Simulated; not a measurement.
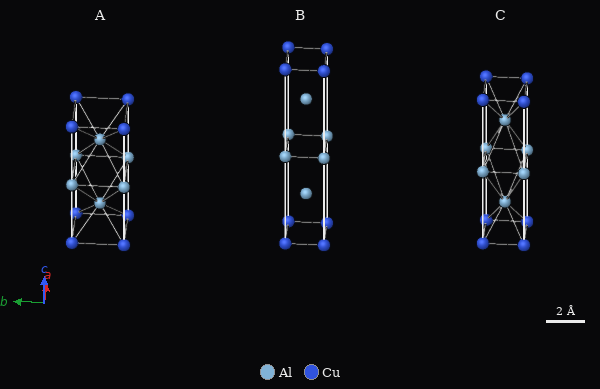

3 geometries from one relaxation of solid Al3Cu (set up in P4/mmm), in shuffled order. Style: ball-and-stick. Shown: the cell of the calculation, from a free direction.

Case: relaxed kmesh: [1, 1, 1] Gamma-centred.

Level of theory: DFT r2SCAN, scalar-relativistic, plane waves, PAW. Settings: plane-wave cutoff 500 eV; k-point mesh 1 × 1 × 1; occupations gaussian; smearing width 0.1 eV; no spin polarisation; cell and atoms relaxed; force threshold 0.01 eV/Å; at most 60 steps.

**Put them in the order of the run, from the start to the converged end.**

A, C, B. They are steps 0, 5, 18, at +6779 meV per atom, +911 meV per atom relative to the last. Over 16 accepted moves (18 points after the start) the energy falls by 6779 meV per atom. Largest force component: 5.1 eV/Å at the start, 0.00047 eV/Å at the end. The pressure goes from −14.19 to 0.00 GPa. The SCF was repeated twice at an unchanged geometry on a basis and grid sized afresh for the cell, which shifted the energy by 49.1 meV per atom at most. The largest moves relative to the cell, 0.027 Å, are those of Al atoms. Cu stays in place. The volume changes by −17.2 %, with a = b 2.778 → 2.065 Å (−25.7 %), c 7.513 → 11.260 Å (+49.9 %). Near-neighbour distances that change, for instance: Al–Al 2.778 → 2.065 Å, Cu–Cu 2.778 → 2.065 Å, Al–Al 2.845 → 3.388 Å, Al–Cu 2.597 → 2.958 Å. The space group stays P4/mmm (No. 123).

Limits of the set-up: the k-point mesh may be coarse for a cell with partly filled bands.

Run time: the r2SCAN cell relaxation behind this (4 atoms in its input) took 1.7 min on one thread of Intel Xeon at 2.5 GHz (Skylake/Cascade Lake), with a peak memory of 0.46 GiB. Command: `dft run input.yaml --threads 1 --pin off --max-ram 2560MiB --backend cpu --events-out ev --progress --plain --runs-dir out`. The host was shared, and the program was a development build.
